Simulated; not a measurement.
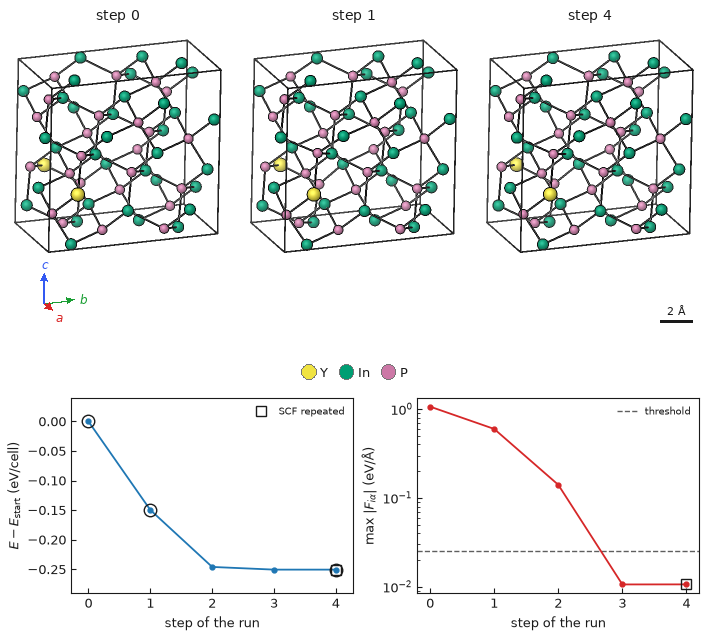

Frames of a relaxation of a defect cell of composition YIn$_{23}$P$_{24}$, marked on the history of the run. A ball-and-stick model of the cell of the calculation, seen slightly off an axis.

Case: Y on a In site (b), charge +0, atoms relaxed at the host's cell.

Computed with DFT PBE, scalar-relativistic, plane waves, PAW. Set-up: plane-wave cutoff 420 eV; k-point mesh 2 × 2 × 2; occupations gaussian; smearing width 0.01 eV; mesh shifted by (0.5, 0.5, 0.5); no spin polarisation; atoms relaxed in a fixed cell; force threshold 0.025 eV/Å; at most 45 steps.

Describe the path.

Over 3 accepted moves (4 points after the start) the energy falls by 0.250 eV per cell of the calculation. Largest force component: 1.1 eV/Å at the start, 0.011 eV/Å at the end. 1 step only repeated the SCF at the same geometry. The largest moves, 0.12 Å, are those of P atoms. By element the largest moves are P 0.12 Å, In 0.04 Å, Y 0.04 Å. The lattice vectors keep their values. Some distances before and after: P–Y 2.578 → 2.690 Å, In–P 2.587 → 2.570 Å, In–P 2.578 → 2.592 Å. Among the angles between lasting bonds that change: Y–P–In 109.6° → 106.9°, P–In–P 109.3° → 107.1°, In–P–In 109.6° → 111.7°. From step 0 to 1: P atoms move most (0.19 Å), energy −0.150 eV per cell of the calculation. From step 1 to 4: a P atom moves most (0.09 Å), energy −0.101 eV per cell of the calculation.

| step | E − E(0), meV/atom | largest force component, eV/Å | note |
| --- | --- | --- | --- |
| 0 | 0.00 | 1.0656 |  |
| 1 | -3.12 | 0.5977 |  |
| 2 | -5.12 | 0.1405 |  |
| 3 | -5.22 | 0.0106 |  |
| 4 | -5.22 | 0.0106 | same geometry, SCF repeated |

Timing: a run of the PBE relaxation behind this (48 atoms in its input) took 3.7 min of wall time on 4 threads of Arm Neoverse V1, with a peak memory of 3.2 GiB. Command: `dft run input.yaml --threads 4 --pin off --max-ram 6144MiB --backend cpu --events-out ev --progress --plain --runs-dir out`. The machine was shared, so the time is rough. The program was a development build.
